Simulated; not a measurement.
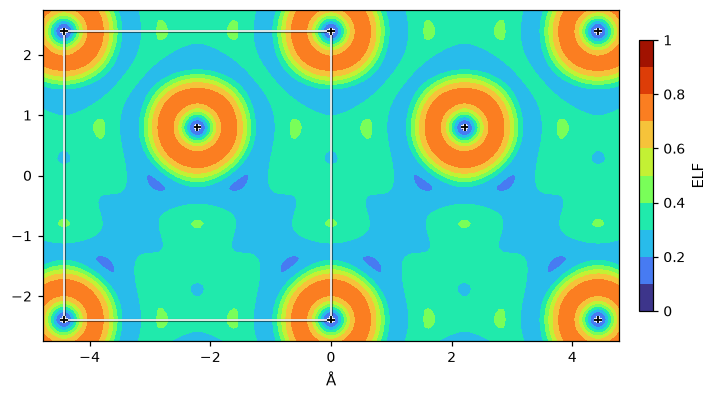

The ELF on a plane through atoms (crosses mark nuclei in the plane).

All numbers below come from Kohn-Sham DFT of a periodic cell, LDA, built-in PAW.

Candidates:
A. Cd, a = 2.92 Å, b = 2.92 Å, c = 5.50 Å, α = 90.00°, β = 90.00°, γ = 120.00°. Space group P6₃/mmc.
B. C, a = 4.23 Å, b = 2.44 Å, c = 3.74 Å, α = 90.00°, β = 111.49°, γ = 90.00°. Space group C2/m; a cell that goes back to a database of computed crystals (as listed there, or changed since), not necessarily the ambient phase.
C. Tc, a = 2.76 Å, b = 2.76 Å, c = 4.43 Å, α = 90.00°, β = 90.00°, γ = 120.00°. Space group P6₃/mmc; computed pressure about −17 GPa in this cell.

Which candidate gave the map?

Candidate C: Tc on the (110) plane of the conventional cell, which holds Tc. Tc–Tc (2.73 Å): the ELF is about 0.35 at the midpoint.

Cost: 3 timed runs behind this (LDA single point; inputs of 2 atoms) took 0.87 to 3.5 s of wall time each, on 2 threads of various AMD EPYC and Intel Xeon processors. The hosts were shared, so the times are rough. The program was a development build.
